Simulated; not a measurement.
**Two runs on YCr₂Si₂C**

System: YCr₂Si₂C (P4/mmm, 6 atoms in the cell).
Method of the first run: DFT, PBEsol, plane waves, PAW, spin-polarised.

The structure derives from a Materials Project entry. Text and figures count atoms from 1; the logs count them from 0 in places.

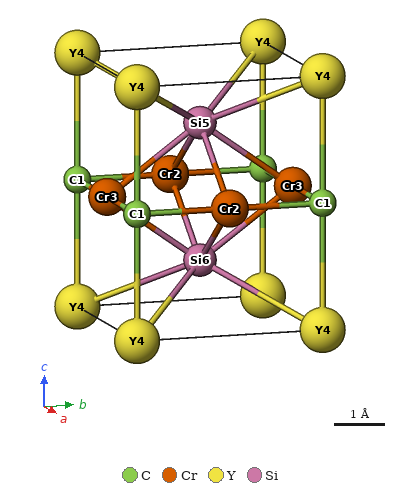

Figure 1. The input geometry (ball-and-stick view of the cell of the calculation, seen slightly off an axis; atoms are numbered from 1 in the order of the input). An atom can appear more than once, as a periodic image.

**Input file, the first run**
```yaml
crystal:
  lattice:
    - [3.912208206, 0.0, 0.0]
    - [0.0, 3.912208206, 0.0]
    - [0.0, 0.0, 5.1845869202]
  atoms:
    - { symbol: C, position: [0.0, 0.0, 0.5] }
    - { symbol: Cr, position: [0.0, 0.5, 0.5] }
    - { symbol: Cr, position: [0.5, 0.0, 0.5] }
    - { symbol: "Y", position: [0.0, 0.0, 0.0] }
    - { symbol: Si, position: [0.5, 0.5, 0.7708411144] }
    - { symbol: Si, position: [0.5, 0.5, 0.2291588856] }
basis:
  ecutwfc: 420
kpoints:
  mp_grid: { grid: [8, 8, 6] }
hamiltonian:
  xc: pbesol
scf:
  occupations: { method: gaussian, width: 0.05 }
  initial_density: { chi_scale: 0.0 }
output:
  forces: true
  eigenvalues: true
  stress: true
relax:
  adjacent_minimum: "off"
  f_tol: 0.01
  max_steps: 50
  cell: { stress_tol: 0.1 }
magnetization:
  spin_polarized: true
```

Launched with:
```bash
dft run input.yaml --threads 8 --pin off --max-ram 14336MiB --backend cpu --events-out ev --progress --plain --runs-dir out
```

Hardware: 8 threads of Arm Neoverse V2, 24 GiB of memory available, shared host.

**Output, shortened to warnings, some set-up lines, iterations and results (the first run)**
```
Basis set: ecut = 420 eV, 1561 PW (Γ), exchange–correlation on 54×54×72 points (8 copies of the dense FFT grid, shifted against one another)
Symmetry: 16 space group operations
k-points: 60 of 384
Initial density: superposition of atomic densities (chi_scale 0, normalization cell)
[...]
SCF iter   1: F=—  HF=-11995.215964 eV  |F-HF|=—  |Δ(HF+E_count)|=         —  Δρ=1.26e-1 (↑1.26e-1 ↓1.26e-1)  dr2=5.74e1  dr2_m=0.00e0  M=0.000 μB ∫|m|=0.000 μB  β_m=0.30  …
SCF iter   2: F=—  HF=-11987.252795 eV  |F-HF|=—  |Δ(HF+E_count)|=    7.96e0  Δρ=2.69e-2 (↑2.69e-2 ↓2.69e-2)  dr2=4.11e0  dr2_m=0.00e0  M=0.000 μB ∫|m|=0.000 μB  β_m=0.29  …
SCF iter   3: F=—  HF=-11986.824699 eV  |F-HF|=—  |Δ(HF+E_count)|=   4.28e-1  Δρ=1.79e-2 (↑1.79e-2 ↓1.79e-2)  dr2=1.61e0  dr2_m=0.00e0  M=0.000 μB ∫|m|=0.000 μB  β_m=0.57  …
SCF iter   4: F=—  HF=-11986.471014 eV  |F-HF|=—  |Δ(HF+E_count)|=   3.54e-1  Δρ=1.41e-2 (↑1.41e-2 ↓1.41e-2)  dr2=1.05e0  dr2_m=0.00e0  M=0.000 μB ∫|m|=0.000 μB  β_m=0.60  …
SCF iter   5: F=—  HF=-11982.648484 eV  |F-HF|=—  |Δ(HF+E_count)|=    3.82e0  Δρ=9.39e-2 (↑9.29e-2 ↓9.39e-2)  dr2=2.62e-1  dr2_m=6.24e0  M=5.459 μB ∫|m|=5.459 μB  …
[... 49 lines ...]
SCF iter   3: F=—  HF=-11986.381383 eV  |F-HF|=—  |Δ(HF+E_count)|=   1.76e-7  Δρ=3.12e-6 (↑3.12e-6 ↓3.08e-6)  dr2=3.05e-8  dr2_m=2.00e-11  M=0.998 μB ∫|m|=1.242 μB  β_m=0.47  …
SCF iter   4: F=—  HF=-11986.381383 eV  |F-HF|=—  |Δ(HF+E_count)|=   2.29e-9  Δρ=7.66e-7 (↑7.66e-7 ↓5.03e-7)  dr2=1.10e-10  dr2_m=2.35e-10  M=0.998 μB ∫|m|=1.242 μB  β_m=0.59 …
SCF iter   5: F=-11986.381383 eV  HF=-11986.381383 eV  |F-HF|=2.55e-11  |Δ(HF+E_count)|=   2.36e-8  Δρ=5.36e-7 (↑5.36e-7 ↓4.12e-7)  dr2=2.44e-11  dr2_m=1.47e-10  M=0.998 μB …
SCF 6 converged in 5 iterations: F = -11986.381383 eV  dr2 = 2.44e-11
relax step   5: F+E_penalty+E_count = -11986.38138307 eV  Δ(F+E_penalty+E_count) = -1.690e-4 eV  max|allowed force component| = 6.756e-3 eV/Å  Δτ_max = 0.0000 Å  P = +0.031 …
basis re-selected at this cell: Δ(F+E_penalty+E_count) = -1.690e-4 eV, ΔP = +0.003 GPa vs the last step (what re-selecting the basis moved, of the pressure what is left beyond the Pulay correction that the steps carried, after the strain that the cell walked since its last selection, with what the …
SCF converged after 5 iterations
Magnetization: 0.9977 μB (25.9989 up, 25.0011 down)
Absolute magnetization: 1.2419 μB (∫|ρ↑−ρ↓|, with the PAW one-centre terms)
Spin contamination: 0.0282 ħ² per cell (⟨S²⟩ above its minimum at these occupations)
Per-site moments (μB) at R_I (Å): [(-0.04764945833020964, 0.8079715613471385), (0.4462912782849799, 0.8079715613471385), (0.44629127828498, 0.8079715613471385), (-0.009304714849938812, 1.069802923486056), (-0.011982726473238689, 0.9858076619991989), (-0.011982726473238609, 0.9858076619991989)]
Free energy (F): -11986.381383 eV
Harris-Foulkes:  -11986.381383 eV  (|F-HF|=2.55e-11)
Internal energy: -11986.375538 eV  (E = F + TS)
E sigma→0 (E₀):  -11986.378460 eV
Entropy (-TS):   -0.005845 eV (-0.974 meV/atom)
Fermi energy:    14.267697 eV
--- Per-component energies (eV) ---
  E_band       = -403.809020
  E_kinetic    = 1172.527331
  E_local      = -4484.100909  (includes V_loc(G=0)·N_el)
  E_nonlocal   = 291.134457
  E_hartree    = 1939.087639
  E_xc         = -613.515405
  E_vxc        = -716.266897  (∫ρ·V_xc dr)
  E_paw        = -6201.607600  (= ΣΔE_a)
  E_vpaw       = -545.279314  (= ΣTr[D̂ρ^β])
  E_aug_tail   = 0.000698  (compensation charges beyond the density's cutoff)
  E_ewald      = -4090.454741
  E_core_change = 0.552994  (= ΣΔE_core)
  E_smearing   = -0.005845  (= −TS)
  E_closure    = 0.000000  (closes the sum)
  Σ components = -11986.381383   (vs F -11986.381383, Δ=0.00e0)
--- Forces (eV/Å), atoms counted from 1 ---
  atom   1  C      0.00000000     0.00000000     0.00000000
  atom   2  Cr    -0.00000000    -0.00000000     0.00000000
  atom   3  Cr     0.00000000     0.00000000     0.00000000
  atom   4  Y      0.00000000     0.00000000     0.00000000
  atom   5  Si     0.00000000     0.00000000     0.00675615
  atom   6  Si     0.00000000     0.00000000    -0.00675615
  max |Σ_I F_I| component: 4.89e-29 eV/Å
--- Stress (GPa, compression-positive) ---
        0.058857       0.000000       0.000000
        0.000000       0.058857       0.000000
[...]
```

For the second run the input was changed thus:
```diff
-  initial_density: { chi_scale: 0.0 }
-magnetization:
-  spin_polarized: true
```

Predict how the results change.

With the same functional and potentials, the second run lies 2.0 meV per atom higher. The volume per atom goes from 13.27 to 13.23 Å³. On the same kind of shared host the second run took about 0.31 times as long. The two runs start from different initial densities, which also moves the count.

**Output, shortened to warnings, some set-up lines, iterations and results (the second run)**
```
Basis set: ecut = 420 eV, 1561 PW (Γ), exchange–correlation on 54×54×72 points (8 copies of the dense FFT grid, shifted against one another)
Symmetry: 16 space group operations
k-points: 60 of 384
Initial density: superposition of atomic densities (neutral atoms: chi_scale 0, normalization atom), corrected by the library's trained network
[...]
SCF iter   1: F=—  HF=-11986.386344 eV  |F-HF|=—  |Δ(HF+E_count)|=         —  Δρ=9.98e-3  dr2=7.78e-2  ethr=1.77e-3  ⟨swp⟩=5.8  Hψ=7813  notcnv=0
SCF iter   2: F=—  HF=-11986.372000 eV  |F-HF|=—  |Δ(HF+E_count)|=   1.43e-2  Δρ=3.64e-3  dr2=1.43e-2  ethr=1.52e-4  ⟨swp⟩=2.0  Hψ=2695  notcnv=0  defer=74
SCF iter   3: F=—  HF=-11986.369556 eV  |F-HF|=—  |Δ(HF+E_count)|=   2.44e-3  Δρ=8.98e-4  dr2=1.20e-3  ethr=2.80e-5  ⟨swp⟩=2.0  Hψ=2408  notcnv=0  defer=74
SCF iter   4: F=—  HF=-11986.369275 eV  |F-HF|=—  |Δ(HF+E_count)|=   2.81e-4  Δρ=2.15e-4  dr2=6.58e-5  ethr=2.35e-6  ⟨swp⟩=2.0  Hψ=2582  notcnv=0  defer=74
SCF iter   5: F=—  HF=-11986.369280 eV  |F-HF|=—  |Δ(HF+E_count)|=   4.86e-6  Δρ=6.79e-5  dr2=3.42e-6  ethr=1.29e-7  ⟨swp⟩=2.1  Hψ=2396  notcnv=0  defer=74
[... 24 lines ...]
SCF iter   5: F=-11986.369596 eV  HF=-11986.369596 eV  |F-HF|=3.64e-12  |Δ(HF+E_count)|=  1.82e-12  Δρ=4.37e-8  dr2=2.04e-12  ethr=1.00e-12  ⟨swp⟩=1.0  Hψ=1920  notcnv=0
SCF iter   6: F=-11986.369596 eV  HF=-11986.369596 eV  |F-HF|=1.82e-12  |Δ(HF+E_count)|=    0.00e0  Δρ=9.66e-9  dr2=6.21e-14  ethr=1.00e-12  ⟨swp⟩=1.0  Hψ=1920  notcnv=0
SCF iter   7: F=-11986.369596 eV  HF=-11986.369596 eV  |F-HF|=0.00e0  |Δ(HF+E_count)|=    0.00e0  Δρ=3.47e-9  dr2=8.75e-15  ethr=1.00e-12  ⟨swp⟩=1.2  Hψ=4108  notcnv=0
SCF 4 converged in 7 iterations: F = -11986.369596 eV  dr2 = 8.75e-15
relax step   4: F+E_penalty+E_count = -11986.36959614 eV  Δ(F+E_penalty+E_count) = -2.211e-5 eV  max|allowed force component| = 2.139e-3 eV/Å  Δτ_max = 0.0000 Å  P = -0.022 …
basis re-selected at this cell: Δ(F+E_penalty+E_count) = -2.211e-5 eV, ΔP = +0.001 GPa vs the last step (what re-selecting the basis moved, of the pressure what is left beyond the Pulay correction that the steps carried, after the strain that the cell walked since its last selection, with what the …
SCF converged after 7 iterations
Free energy (F): -11986.369596 eV
Harris-Foulkes:  -11986.369596 eV  (|F-HF|=0.00e0)
Internal energy: -11986.364826 eV  (E = F + TS)
E sigma→0 (E₀):  -11986.367211 eV
Entropy (-TS):   -0.004771 eV (-0.795 meV/atom)
Fermi energy:    14.340645 eV
--- Per-component energies (eV) ---
  E_band       = -402.680453
  E_kinetic    = 1172.578664
  E_local      = -4474.820575  (includes V_loc(G=0)·N_el)
  E_nonlocal   = 290.870000
  E_hartree    = 1934.986843
  E_xc         = -613.628736
  E_vxc        = -716.417993  (∫ρ·V_xc dr)
  E_paw        = -6201.332393  (= ΣΔE_a)
  E_vpaw       = -544.864912  (= ΣTr[D̂ρ^β])
  E_aug_tail   = 0.000684  (compensation charges beyond the density's cutoff)
  E_ewald      = -4095.572306
  E_core_change = 0.552994  (= ΣΔE_core)
  E_smearing   = -0.004771  (= −TS)
  E_closure    = -0.000000  (closes the sum)
  Σ components = -11986.369596   (vs F -11986.369596, Δ=0.00e0)
--- Forces (eV/Å), atoms counted from 1 ---
  atom   1  C      0.00000000     0.00000000    -0.00000000
  atom   2  Cr     0.00000000     0.00000000     0.00000000
  atom   3  Cr    -0.00000000     0.00000000     0.00000000
  atom   4  Y      0.00000000    -0.00000000    -0.00000000
  atom   5  Si     0.00000000     0.00000000     0.00213893
  atom   6  Si    -0.00000000     0.00000000    -0.00213893
  max |Σ_I F_I| component: 4.34e-19 eV/Å
--- Stress (GPa, compression-positive) ---
       -0.010222      -0.000000       0.000000
       -0.000000      -0.010222      -0.000000
        0.000000      -0.000000      -0.046872
  P = ⅓ Tr σ = -0.0224 GPa (-0.224 kbar)
--- Relaxed structure (3 steps of the walk, 3 accepted, 1 SCFs on fresh bases) ---
  F+E_penalty+E_count = -11986.36959614 eV   max|allowed force component| = 2.139e-3 eV/Å   (the final SCF, on the basis selected at the relaxed cell)
  cell:  # Å, volume = 79.4014 Å³
    - [3.915326477995823, 4.383453739138206e-35, 0.0]
    - [4.383453739138206e-35, 3.915326477995823, 0.0]
    - [0.0, 0.0, 5.179550684682578]
  atoms:
[...]
```

**The two runs side by side**

| quantity | the first run | the second run |
| --- | --- | --- |
| outcome | converged | converged |
| free energy per atom (eV) | −1997.7302 | −1997.7283 |
| energy per atom, smearing taken to zero (eV) | −1997.7297 | −1997.7279 |
| gap on the mesh (eV) | 0.00 | 0.00 |
| net moment of the cell (μB) | 1.00 | – |
| absolute moment of the cell (μB) | 1.24 | – |
| pressure (GPa) | 0.03 | −0.02 |
| volume per atom (Å³) | 13.27 | 13.23 |
| largest force (eV/Å) | 0.007 | 0.002 |
| irreducible k-points | 60 | 60 |
| SCF iterations | – | 26 |
| wall time (shared host) | 17 s | 5.1 s |

For the first run: Warnings: spin is on but no starting moments are given. For the second run: The run has no spin polarisation, so a magnetic state may lie lower.
